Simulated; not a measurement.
Input file:

```
crystal:
  lattice:
    - [0.0, 2.1839935596, 2.1839935596]
    - [2.1839935596, 0.0, 2.1839935596]
    - [2.1839935596, 2.1839935596, 0.0]
  atoms:
    - { symbol: Al, position: [0.0, 0.0, 0.0] }
    - { symbol: "N", position: [0.25, 0.25, 0.25] }
hamiltonian:
  xc: cam_b3lyp
  pseudopotentials: { kind: paw }
kpoints:
  mp_grid: { grid: [5, 5, 5] }
scf:
  occupations: { method: fermi_dirac, width: 0.05 }
output:
  forces: true
  stress: true
  eigenvalues: true
  write_density: true
  write_potential: true
  elf: true
  volumetric_format: npy
```

Launched as:

```sh
dft run input.yaml --threads 2 --pin off --max-ram 5632MiB --backend cpu --events-out ev --progress --plain --runs-dir out
```

Below, planes, directions and counts refer to the conventional cell (a = 4.37 Å, b = 4.37 Å, c = 4.37 Å, α = 90.00°, β = 90.00°, γ = 90.00°).

Space group F-43m; a cell that goes back to a database of computed crystals (as listed there, or changed since), not necessarily the ambient phase.

Level of theory: Kohn-Sham DFT of a periodic cell, CAM-B3LYP, built-in PAW.

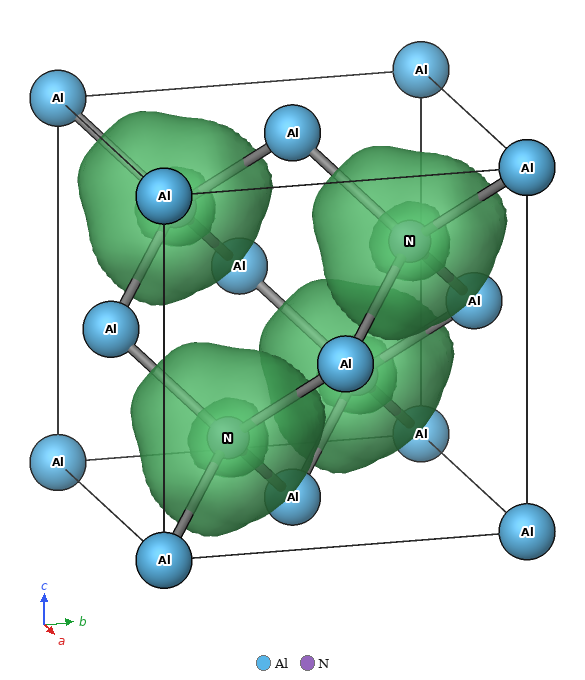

AlN. Isosurface of the ELF at 0.7 (green), seen slightly off an axis. Core shells and regions of very low density are left out. Sticks mark near contacts.

Core electrons are frozen (PAW), and the valence fields are smoothed inside the atomic spheres.

> Where are the electrons localised?

The surface consists of four regions on N in which the atom's valence shell and bonds are merged, counted in one cell of 8 atoms. Any copies at cell faces, edges or corners count once. Profiles from the grid: Al–N (1.89 Å): the ELF peaks at about 0.90 between the atoms; a shared but strongly polarised pair.

Cost: the CAM-B3LYP single point behind this (2 atoms in its input) took 5.8 s of wall time on 2 threads of Arm Neoverse V1, with a peak memory of 0.5 GiB. The host was shared, and the program was a development build.
